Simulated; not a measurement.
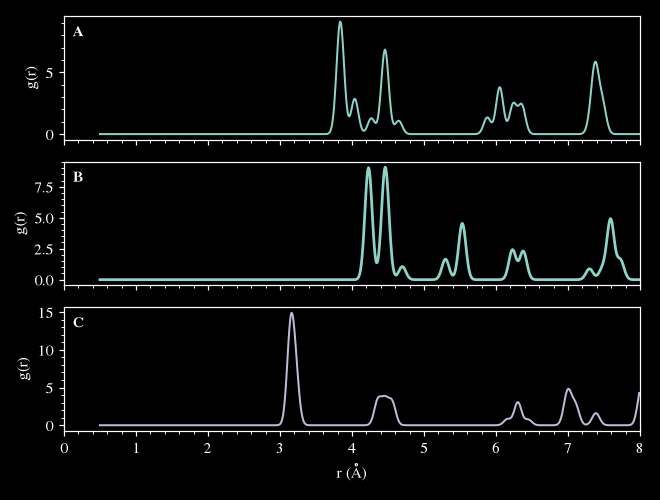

Calculated partial radial distribution functions of Ba8Br8F7 (periodic cell with a defect put in), each distance broadened by a Gaussian of σ = 0.05 Å. Basis of the simulation: the geometry relaxed in a fixed cell with DFT PBEsol, scalar-relativistic, plane waves, PAW.

```
Ba Br F
1.0
     8.91494    0.00000    0.00000
     0.00000    8.91494    0.00000
     0.00000    0.00000   14.77708
Ba Br F
16 16 14
Direct
  0.50000 0.23659 0.10173
  0.50000 0.76341 0.10173
  0.00000 0.25092 0.09552
  0.00000 0.74908 0.09552
  0.75092 0.50000 0.40448
  0.73659 0.00000 0.39827
  0.24908 0.50000 0.40448
  0.26341 0.00000 0.39827
  0.00000 0.73659 0.60173
  0.00000 0.26341 0.60173
  0.50000 0.75092 0.59552
  0.50000 0.24908 0.59552
  0.25092 0.00000 0.90448
  0.23659 0.50000 0.89827
  0.74908 0.00000 0.90448
  0.76341 0.50000 0.89827
  0.50000 0.25124 0.32452
  0.50000 0.74876 0.32452
  0.00000 0.23930 0.32933
  0.00000 0.76070 0.32933
  0.73930 0.50000 0.17067
  0.75124 0.00000 0.17548
  0.26070 0.50000 0.17067
  0.24876 0.00000 0.17548
  0.00000 0.75124 0.82452
  0.00000 0.24876 0.82452
  0.50000 0.73930 0.82933
  0.50000 0.26070 0.82933
  0.23930 0.00000 0.67067
  0.25124 0.50000 0.67548
  0.76070 0.00000 0.67067
  0.74876 0.50000 0.67548
  0.25561 0.25561 0.00000
  0.74439 0.74439 0.00000
  0.74439 0.25561 0.00000
  0.25561 0.74439 0.00000
  0.50000 0.00000 0.00089
  0.50000 0.00000 0.49911
  0.00000 0.00000 0.00000
  0.75561 0.75561 0.50000
  0.24439 0.24439 0.50000
  0.24439 0.75561 0.50000
  0.75561 0.24439 0.50000
  0.00000 0.50000 0.50089
  0.00000 0.50000 0.99911
  0.50000 0.50000 0.50000
```

Q: Assign each lettered curve to its atom pair.

A: panel A is Br–Br (first distance 3.83 Å); panel B is Ba–Ba (first distance 4.22–4.24 Å); panel C is F–F (first distance 3.15 Å).

Q: Tabulate the first and second shells, merging distances less than 0.12 Å apart and averaging over sites.

A:
| pair | first shell (Å) | neighbours in it | second shell (Å) | neighbours in the second |
| --- | --- | --- | --- | --- |
| Br–Br | 3.83–3.86 | 3 Br per Br | 4.04 | 1 |
| Ba–Ba | 4.22–4.24 | 3.5 Ba per Ba | 4.44–4.48 | 4 |
| F–F | 3.15–3.22 | 3.43 F per F | 4.36–4.56 | 3.43 |

Timing: the PBEsol relaxation behind this (23 atoms in its input) needed 2.6 min of wall time on 4 threads of Arm Neoverse V2, with a peak memory of 1.9 GiB. The command was `dft run input.yaml --threads 4 --pin off --max-ram 9216MiB --backend cpu --events-out ev --progress --plain --runs-dir out`. The host was shared, so the time is rough. The program was a development build.
